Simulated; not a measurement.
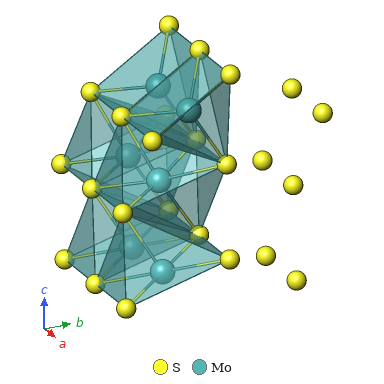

System: H on a slab of content MoS₂. The picture shows the clean slab (repeated in the plane, vacuum cut away).

Structure:
```xyz
9
Lattice="3.1204 0.0000 0.0000 -1.5602 6.1523 0.0000 0.0000 0.0000 23.6598" Properties=species:S:1:pos:R:3 pbc="T T T"
S     1.5602    4.8323    8.5000
Mo    1.5602    0.3957    9.1566
S     0.0000    2.1113    9.8134
S     0.0000    5.2279   11.1733
Mo    0.0000    0.7804   11.7017
S     1.5602    2.5192   12.4758
S     1.5602    5.6954   13.8855
Mo    1.5602    1.2657   14.3402
S     0.0000    2.1289   15.8374
```

Input of one of the runs behind the figure:
```
crystal:
  lattice:
    - [3.1204068985, 0.0, 0.0]
    - [-1.5602034492, 6.1523257957, 0.0]
    - [0.0, 0.0, 25.6597815141]
  atoms:
    - { symbol: S, position: [0.8927216587, 0.7854433174, 0.3312576919] }
    - { symbol: Mo, position: [0.532155393, 0.0643107859, 0.3568487551] }
    - { symbol: S, position: [0.1715891272, 0.3431782543, 0.3824398182] }
    - { symbol: S, position: [0.4248770516, 0.8497541032, 0.4354374436] }
    - { symbol: Mo, position: [0.0634283179, 0.1268429315, 0.4560351157] }
    - { symbol: S, position: [0.7047428115, 0.4094654124, 0.4861970894] }
    - { symbol: S, position: [0.9628665561, 0.9257405526, 0.5411345583] }
    - { symbol: Mo, position: [0.6028601598, 0.205722103, 0.5588565878] }
    - { symbol: S, position: [0.1730160878, 0.3460381128, 0.6172031673] }
    - { symbol: H, position: [0.3396827545, 1.1793714461, 0.6343506243] }
basis:
  ecutwfc: 420
kpoints:
  mp_grid: { grid: [10, 5, 1] }
hamiltonian:
  xc: pbesol
scf:
  occupations: { method: gaussian, width: 0.1 }
output:
  forces: true
  eigenvalues: true
  write_density: true
  write_potential: true
  elf: true
  volumetric_format: npy
relax:
  adjacent_minimum: "off"
  f_tol: 0.02
  max_steps: 25
  constraints: [{ sites: [0, 1, 2, 3, 4, 5, 6, 7, 8] }, { site: 9, fix: xy }]
efield:
  axis: 3
  dipole_correction: true
  ramp_width: 0.04
```

Launched with:
```bash
dft run input.yaml --threads 4 --pin off --max-ram 10240MiB --backend cpu --events-out ev --progress --plain --runs-dir out
```

Computed with an electronic-structure code: energy and height of an adatom over a grid of places on the top face of the given rigid slab, only its height relaxed, places count in fractions of the surface's own cell from its highest atom, energies count from the lowest place, plane waves with PAW datasets, Γ-centred k mesh. Level: PBEsol, no spin polarisation.

wave cutoff 420 eV; k mesh 10×5×1; occupations Gaussian; smearing width 0.1 eV; boundary dipole corrected; surface cell (1, 1).

What does the calculation give for the energy of the adatom over the surface cell, seen from above?

The lowest grid place is (0.167, 0.833) in fractions of the surface cell, with the adatom 0.56 Å high, and (0.667, 0.833) is as low within 0.02 eV; the highest is (0.833, 0.667), 0.84 eV above it, at a height of −0.57 Å. On top of the highest surface atom it lies 0.17 eV above the lowest place. The adsorption energy at the lowest place is −1.72 eV, counted from the clean slab and the free adsorbate.

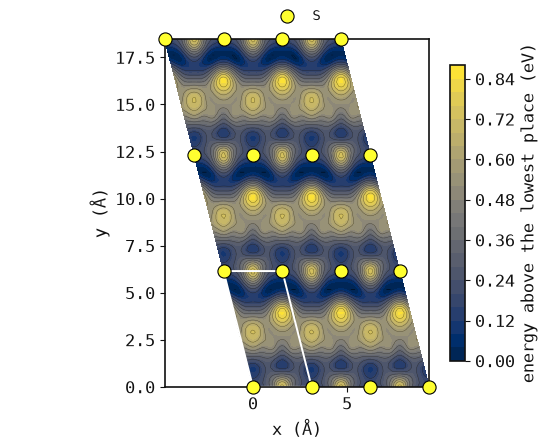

The map is interpolated from a 6×6 grid and repeated; circles mark the atoms within 1 Å of the top, the white lines the surface cell, whose origin is the highest atom.

Note: k mesh lowers the symmetry; no spin polarisation, a magnetic state may lie lower; structure snapped to symmetry; xc potential rough in thin density.

Timing: 21 of the runs behind this (PBEsol relaxation; inputs of 10 atoms) took 39 s to 4.9 min of wall time each (median 60 s), on 4 threads of Intel Xeon Platinum 8259CL (Skylake/Cascade Lake). The hosts were shared, so the times are rough. The program was a development build.
